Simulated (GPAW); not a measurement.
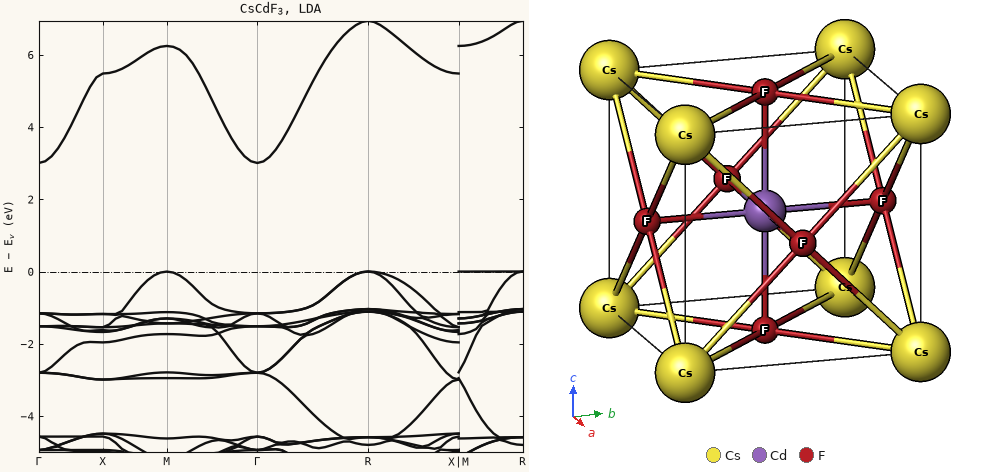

Band structure, beside the structure. Energies are counted from the top of the valence band.

The GPAW input:

run.py:
```python
from ase.dft.bandgap import bandgap
from ase.io import read, write
from ase.units import GPa
from gpaw import GPAW, PW, setup_paths

setup_paths.insert(0, '.')

atoms = read('POSCAR')

calc = GPAW(mode=PW(800),
            xc='LDA',
            kpts={'size': (5, 5, 5), 'gamma': True},
            occupations={'name': 'fermi-dirac', 'width': 0.05},
            nbands=36,
            convergence={'density': 1e-05, 'energy': 1e-05},
            maxiter=150,
            txt='gpaw.txt')
atoms.calc = calc
energy = atoms.get_potential_energy()
forces = atoms.get_forces()
stress = atoms.get_stress()
calc.write('gs.gpw')
write('result.traj', atoms)
print(f'Energy: {energy:.6f} eV')
print('Forces (eV/A):')
print(forces.round(4))
print('Stress (GPa):', (stress / GPa).round(3))
print('Fermi level:', round(calc.get_fermi_level(), 4), 'eV')
print(f'Gap: {bandgap(calc)[0]:.4f} eV, direct: {bandgap(calc, direct=True)[0]:.4f} eV')

path = atoms.cell.bandpath('GXMGRX,MR', npoints=80, eps=1e-4)
bs_calc = calc.fixed_density(kpts=path, symmetry='off', nbands=56,
                             convergence={'bands': 'CBM+6.0', 'eigenstates': 1e-6}, txt='bands.txt')
bs = bs_calc.band_structure()
bs.write('bs.json')
print(f'Gap on the path: {bandgap(bs_calc)[0]:.4f} eV')
```

POSCAR:
```
CsCdF3
1.0
    4.4868106800      0.0000000000      0.0000000000
    0.0000000000      4.4868106800      0.0000000000
    0.0000000000      0.0000000000      4.4868106800
Cs Cd F
1 1 3
Direct
    0.0000000000      0.0000000000      0.0000000000
    0.5000000000      0.5000000000      0.5000000000
    0.5000000000      0.5000000000      0.0000000000
    0.5000000000      0.0000000000      0.5000000000
    0.0000000000      0.5000000000      0.5000000000
```

System: cubic perovskite-type CsCdF3, space group Pm-3m (No. 221), 5 atoms in the cell.

Level of theory: LDA, PAW data sets generated in the run's folder for this functional, no spin polarisation, no spin-orbit coupling, 5×5×5 k mesh, 800 eV cutoff, Fermi-Dirac smearing of 0.05 eV; code GPAW 26.7.0.

What does the band structure say about the gap?

Answer. The material is gapped. The gap along this path is 3.00 eV and indirect, from the valence-band top at R to the conduction-band bottom at Γ; the smallest direct gap is 4.16 eV, at Γ.

How many bands meet at the valence-band top?

Answer. Two bands meet at the valence-band top at R: it is doubly degenerate (spin aside).

What are the direct gaps at M, X and Γ?

Answer. The direct gaps are 6.24 eV at M, 6.65 eV at X and 4.16 eV at Γ.

LDA, GGA and most meta-GGA functionals understate gaps. The cell is at −6 GPa in this functional. The cell is a database's computed one.

The LDA band structure behind this (5 atoms in its input) took 3.2 min (wall time) on one thread of Arm Neoverse V2. The host was shared, so the time is rough.
